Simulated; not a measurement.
```xyz
10
Lattice="4.5516 0.0000 0.0000 0.0000 8.9425 0.0000 0.0000 0.0000 2.9046" Properties=species:S:1:pos:R:3 pbc="T T T"
Mn    0.0000    0.0000    0.0000
Mn    2.2758    4.4712    0.0000
F     1.2930    1.1729    0.0000
F     3.5688    3.2983    0.0000
F     0.8051    8.0624    1.4523
F     1.4707    3.5912    1.4523
F     3.0809    5.3513    1.4523
F     3.7465    0.8800    1.4523
F     0.9828    5.6441    0.0000
F     3.2586    7.7696    0.0000
```

Space group Pbam; not relaxed (largest force 0.6 eV/Å); the calculation finds a residual pressure of about −6 GPa at this fixed cell; spin-polarised. Net moment 6.0 μB in the 10-atom cell of the calculation; other magnetic orders weren't tried. The cell comes from a database of computed structures, not from a measurement.

Method: DFT LDA, scalar-relativistic, plane waves, PAW.

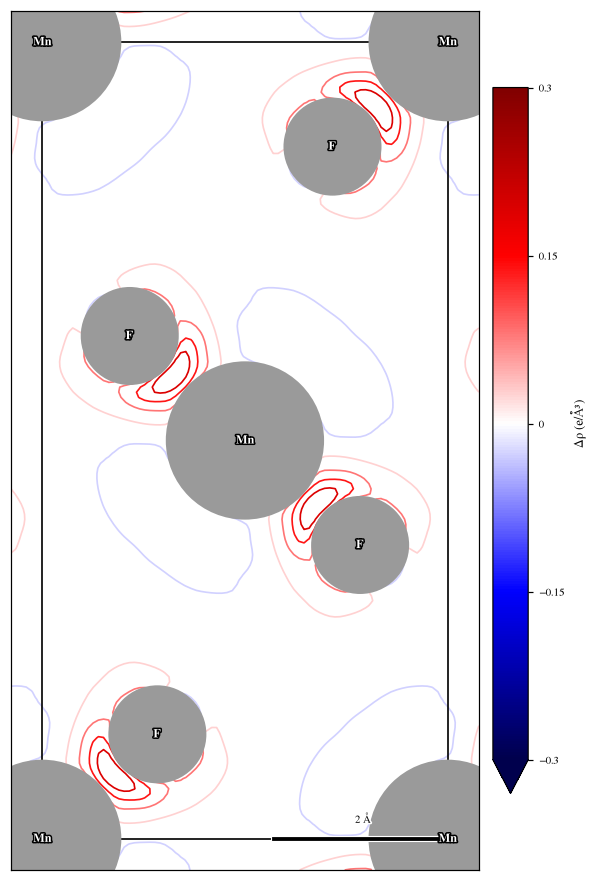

MnF4. Deformation density (self-consistent density less superposed neutral spherical atoms): a map on the (001) plane of the conventional cell, with grey discs over the atomic cores. Cores are masked to 0.9 Å (Mn) and 0.6 Å (F).

Core electrons are frozen (PAW), so the fields are smoothed inside the atomic spheres.

**Where does charge go when the atoms form this crystal?**

F–Mn (1.75 Å): Δρ is +0.11 e/Å³ at the midpoint (inside or at the edge of a masked core, so read it with care). Mn–Mn (2.90 Å): Δρ is −0.02 e/Å³ at the midpoint (this contact isn't in the plane drawn). Over the whole cell, outside the masked cores, the largest gain, 0.24 e/Å³, lies 0.7 Å from a fluorine nucleus and 1.1 Å from a manganese one, and the largest loss lies at the edge of the masked core of Mn. In all about 0.17 e an atom is rearranged against the free atoms. Bader charges: Mn +2.05 and F −0.51 e.

**Does the calculation give a gap?**

It is gapped, with a Kohn–Sham gap of 0.71 eV on the k-point mesh.

Cost: the run behind this (10 atoms in its input) took 2.7 min of wall time on 2 threads of Arm Neoverse N1, with a peak memory of 0.83 GiB. Launch command: `dft run input.yaml --threads 2 --pin off --max-ram 4096MiB --backend cpu --events-out ev --progress --plain --runs-dir out`. The host was shared with other jobs. The program was a development build.
